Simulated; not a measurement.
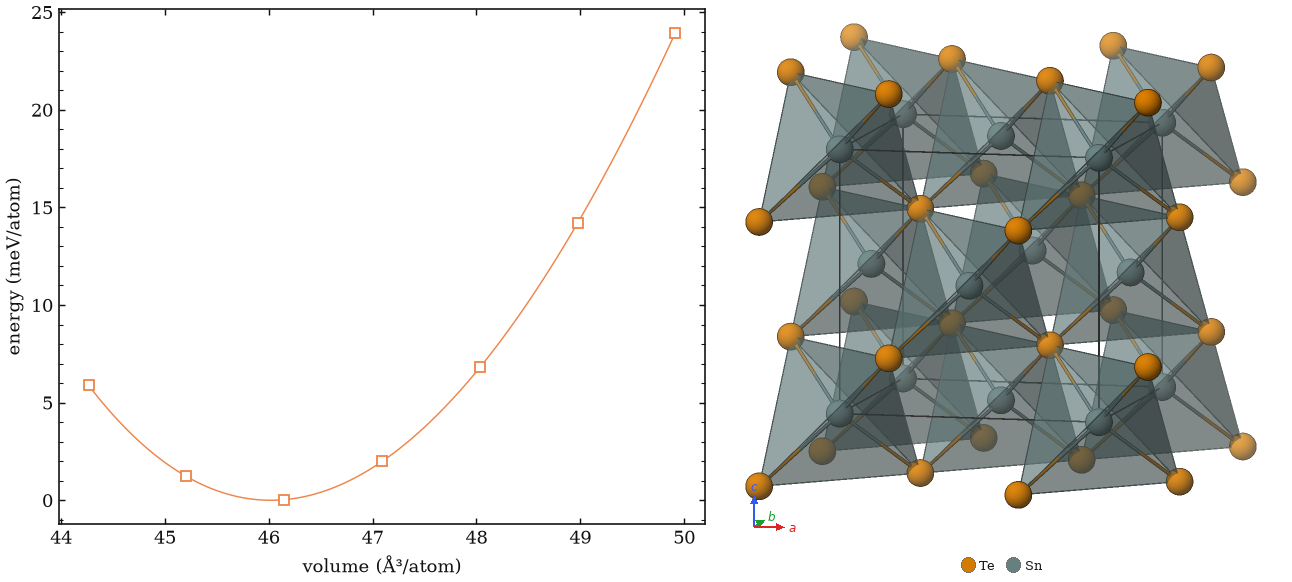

The picture above shows the energy against volume for SnTe, space group F-43m (No. 216). The conventional cell is drawn beside the plot.

The given structure:
```
CELL_PARAMETERS angstrom
0.00000 3.61115 3.61115
3.61115 0.00000 3.61115
3.61115 3.61115 0.00000
ATOMIC_POSITIONS crystal
Te 0.25000 0.25000 0.25000
Sn 0.00000 0.00000 0.00000
```

How it was computed, with an electronic-structure code: plane-wave DFT, no spin polarisation; energies at scaled volumes of the given cell, shape and fractions fixed, counted from the fit's minimum, third-order Birch-Murnaghan fit. Level: r2SCAN.

```
       setting        value
        k mesh        7×7×7
   occupations  Fermi–Dirac
smearing width      0.05 eV
    potentials   built-in PAW
   wave cutoff       500 eV
density cutoff      2000 eV
```

This calculation gives: equilibrium volume 46.02 Å³/atom and bulk modulus 26.5 GPa.

Now the level changes from r2SCAN to PBEsol. The second calculation uses wave cutoff 420.0 eV. How do these quantities change?

The equilibrium volume falls from 46.02 to 44.44 Å³/atom (−3.4 %) and the bulk modulus hardly changes (26.5 and 26.5 GPa).

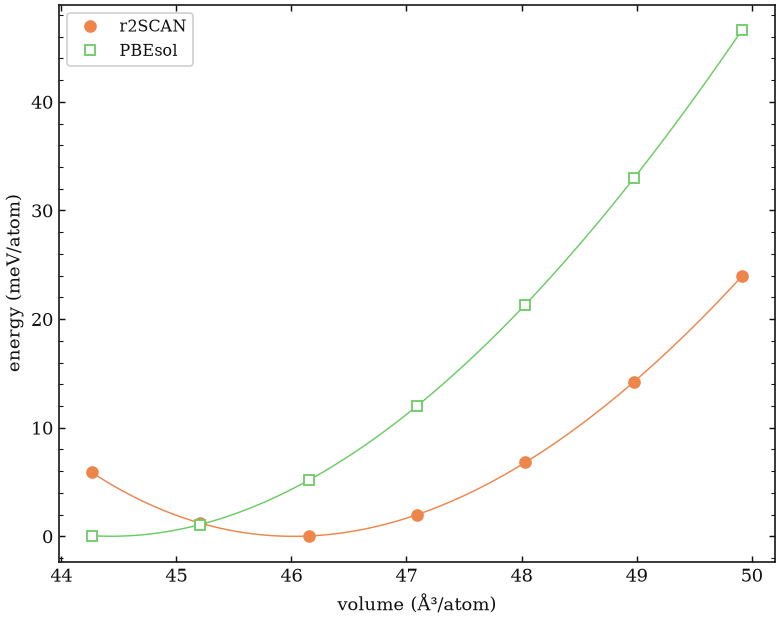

The two results together.

For PBEsol, limits of the calculation: the fit and the printed pressures don't fully agree, or the minimum lies near the end of the range.

V0 and the bulk modulus come from third-order Birch–Murnaghan fits.

Wall-clock times with 2 atoms in the input: PBEsol single point (7 runs), 5.6 to 8 s each; r2SCAN single point (7 runs), 11 to 15 s each; PBEsol equation of state, 46 s; r2SCAN equation of state, 91 s. They ran on 2 threads of Intel Xeon at 2.5 GHz (Skylake/Cascade Lake). Each time covers all that its run computed. The hosts were shared with other jobs. The program was a development build.
